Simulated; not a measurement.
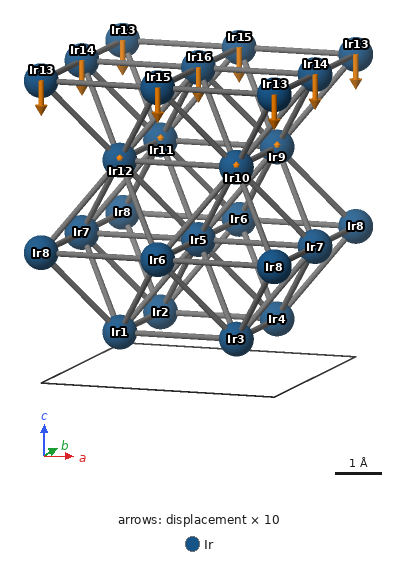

A constrained relaxation of a slab of composition Ir (cut from the Fm-3m phase). The starting structure is drawn; orange arrows show the displacements, 10 times their true length.

The picture is a ball-and-stick view of the cell of the calculation, outlined in the plane, without the vacuum, seen slightly off an axis.

Case: clean slab, lower planes held. The slab is the (1 0 0) face of Ir. 8 atoms are held fixed.

Level of theory: DFT PBE, scalar-relativistic, plane waves, PAW. (plane-wave cutoff 420 eV; k-point mesh 4 × 4 × 1; occupations gaussian; smearing width 0.1 eV; no spin polarisation; dipole correction; atoms relaxed in a fixed cell; force threshold 0.03 eV/Å; at most 70 steps)

What did the optimiser do to the structure, and how much energy did it gain?

Answer. Over 2 accepted moves (4 points after the start) the energy falls by 0.167 eV per cell of the calculation. Largest force component left free by the constraints: 0.86 eV/Å at the start, 0.0048 eV/Å at the end. The line search rejected the trial step at point 1 of the run, counted from 0. 1 step only repeated the SCF at the same geometry. The largest moves, 0.080 Å, are those of Ir13, Ir14, Ir15 and Ir16. Ir13 goes along the normal (−c). The cell stays as it was. Among the contacts that change: Ir10–Ir13 2.737 → 2.672 Å, Ir5–Ir10 2.737 → 2.746 Å. Cost: 33 s on 4 threads of AMD EPYC 9R45 96-Core Processor (Zen 5), with other jobs on the host, peak memory 2.1 GiB.
